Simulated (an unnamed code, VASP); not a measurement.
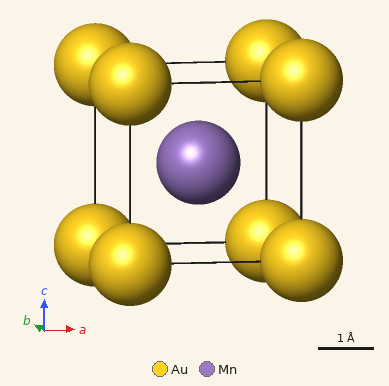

MnAu, space group P4/mmm (No. 123), a = 3.189 Å, b = 3.189 Å, c = 3.310 Å, α = 90.00°, β = 90.00°, γ = 90.00° (16.83 Å³/atom). This spheres-only model is shown slightly off an axis. The conventional unit cell is outlined; an atom on or near a face, edge or corner is repeated at each equivalent position. The cell is a structure listed in the Materials Project. It needn't be the stable form of this composition.

The cell was scaled uniformly, at fixed shape and fractional positions, in three programs or potential sets. Alike in all runs: functional PBE; k mesh 8 × 8 × 8 on the run's cell of 2 atoms; occupations fermi-dirac, width 0.05 eV; collinear spin, ferromagnetic start; no spin-orbit coupling.

Energies from the unnamed code (unnamed-code PAW soft_1):

| volume (Å³/atom) | E − E(lowest point) (meV/atom) |
| --- | --- |
| 15.818 | 13.32 |
| 16.154 | 3.95 |
| 16.491 | 0.00 |
| 16.827 | 0.81 |
| 17.164 | 5.92 |
| 17.500 | 14.89 |
| 17.837 | 27.36 |

What equilibrium volume and bulk modulus do these points give?

V0 = 16.60 Å³/atom, B0 = 109 GPa and B0′ = 4.4. V0 lies 1.4 % below the volume of the cell as given.

The same fit in all programs:

```tsv
program	V0 (Å³/atom)	B0 (GPa)	B0′
unnamed code (unnamed-code PAW soft_1)	16.60	109	4.4
VASP (PBE potentials, release 64 Au, Mn_pv)	16.60	108	4.1
unnamed-code LAPW (all-electron)	?	?	?
```

Estimate the row of unnamed-code LAPW (all-electron).

V0 = 16.60 Å³/atom, B0 = 109 GPa and B0′ = 4.3. The other rows span 16.60 to 16.60 Å³/atom and 108 to 109 GPa.

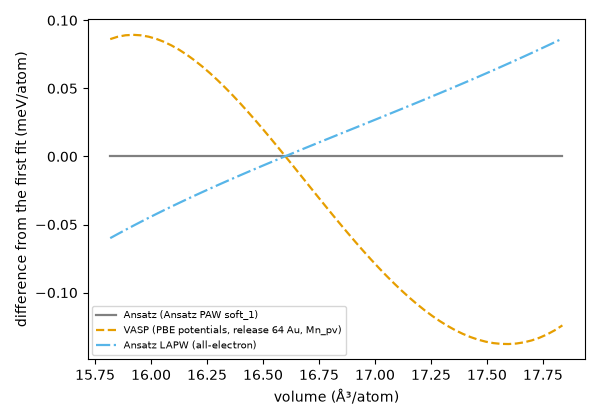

Each fitted curve, counted from its own minimum, less that of the unnamed code (unnamed-code PAW soft_1). With one functional throughout, the spread comes from potentials, basis sets and numerical settings; B0′ is uncertain by a few tenths over so narrow a range. Each run keeps the magnetic state that it reached from a ferromagnetic start.

Caveat: the cell was scaled at fixed shape and fractional positions, which overstates the stiffness of a crystal with free parameters, most of all of layers and chains; a cell with one magnetic atom can't hold antiferromagnetic order, which such compounds often take.

Wall times: PBE equation of state in the unnamed code (2 runs), 37 s to 4 min each on 1 to 2 threads. They ran on Intel Xeon Platinum 8488C (Sapphire Rapids) or Intel Xeon at 2.3 GHz. The times give a sense of scale, and aren't a controlled comparison. The hosts were shared with other jobs. The unnamed code was a development build.
